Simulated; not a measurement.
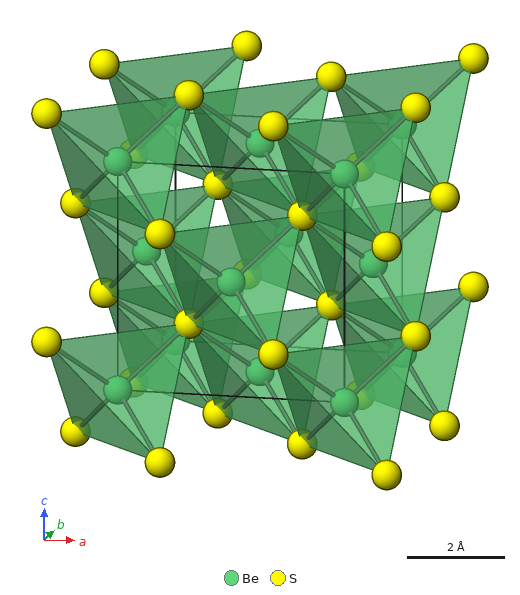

The starting point is a symmetric starting cell of BeS. Style: polyhedral. Shown: the conventional cell (4 times the calculation's cell), slightly off an axis. Lengths and directions refer to the drawn axes.

Computed with DFT PBE, scalar-relativistic, plane waves, PAW. (plane-wave cutoff 420 eV; k-point mesh 8 × 8 × 8; occupations gaussian; smearing width 0.02 eV; no spin polarisation)

Now this is done to it. All lengths are scaled by −1.1 % (volume −3.2 %), the atoms keeping their fractional coordinates. No relaxation follows. The starting cell wasn't computed here and needn't be at equilibrium, so the pressure needn't be due to the change alone.

The input:
```yaml
crystal:
  lattice:
    - [0.0, 2.39912525, 2.39912525]
    - [2.39912525, 0.0, 2.39912525]
    - [2.39912525, 2.39912525, 0.0]
  atoms:
    - { symbol: Be, position: [0.0, 0.0, 0.0] }
    - { symbol: S, position: [0.75, 0.75, 0.75] }
basis:
  ecutwfc: 420
kpoints:
  mp_grid: { grid: [8, 8, 8] }
hamiltonian:
  xc: pbe
scf:
  occupations: { method: gaussian, width: 0.02 }
output:
  forces: true
  stress: true
  eigenvalues: true
```

Run as
```bash
dft run input.yaml --threads 1 --pin off --max-ram 1331MiB --backend cpu --events-out ev --progress --plain --runs-dir out
```

> What does the calculation give for the changed structure?

Some distances before and after: Be–S 2.100 → 2.078 Å. The space group stays F-43m (No. 216). The pressure is 4.9 GPa (not all of it need come from the change, since the unchanged cell can be under pressure at this level too). All forces vanish by symmetry.

The PBE single point behind this (2 atoms in its input) took 2.9 s (wall time) on one thread (processor not recorded). The program was a development build.
